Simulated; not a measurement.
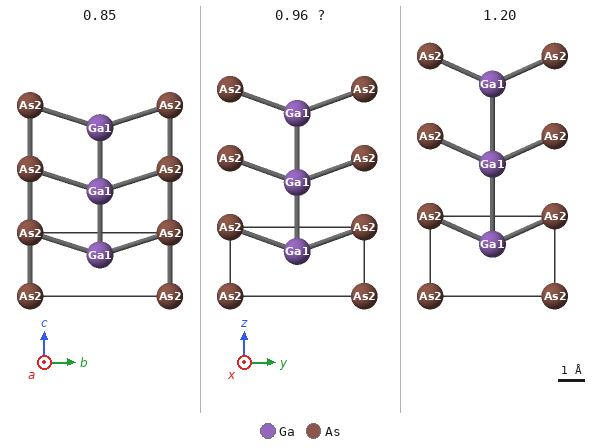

Solid GaAs (Pmm2): the ratio of the cell's length along z to its lengths across, counted as 1 for the reference, is changed at fixed volume (a c/a path), with the atoms kept at their fractional coordinates. x, y and z are the Cartesian axes of the input. A ball-and-stick model of the cell of the calculation, repeated 3 × 1 × 3 with one cell outlined, seen along the a axis.

Method: DFT PBE, scalar-relativistic, plane waves, PAW. Settings: plane-wave cutoff 420 eV; k-point mesh 20 × 10 × 18; occupations gaussian; smearing width 0.15 eV; no spin polarisation. Energies (free energies at the smearing named) are counted from the cell as listed in its source, which wasn't relaxed.

| axial ratio over its reference value | energy change (meV/atom) |
| --- | --- |
| 0.85 | 82.6 |
| 0.92 | 20.9 |
| 0.96 | ? |
| 1.00 | 0.0 |
| 1.10 | 30.0 |
| 1.20 | 88.7 |

Estimate the missing energy from the other rows, and compare with the calculation.

Answer. A straight line between the two neighbours gives 10.5 meV/atom. A cubic through the four nearest rows (0.85, 0.92, 1.00, 1.10) gives, with Lagrange weights, (−0.0853)(82.6) + (0.6111)(20.9) + (0.5133)(0.0) + (−0.0391)(30.0) = 4.6 meV/atom. The calculation gives 2.7 meV/atom, so the cubic is 1.9 meV/atom too high and the straight line 7.8 meV/atom too high, as the curve bends upwards here.

The whole profile:

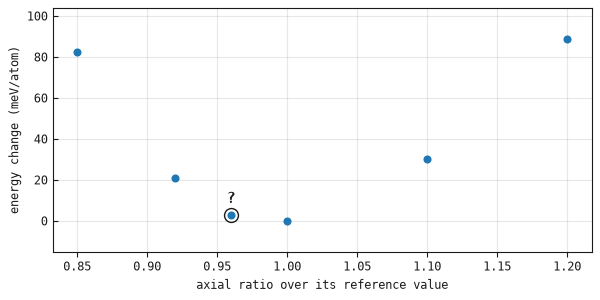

Time and hardware: 6 of the runs behind this (PBE single point; inputs of 2 atoms) took 47 to 61 s of wall time each (median 58 s), on one thread of AMD EPYC (Zen 3). Launch command: `dft run input.yaml --threads 1 --pin off --max-ram 2560MiB --backend cpu --events-out ev --progress --plain --runs-dir out`. The hosts were shared with other jobs. The program was a development build.
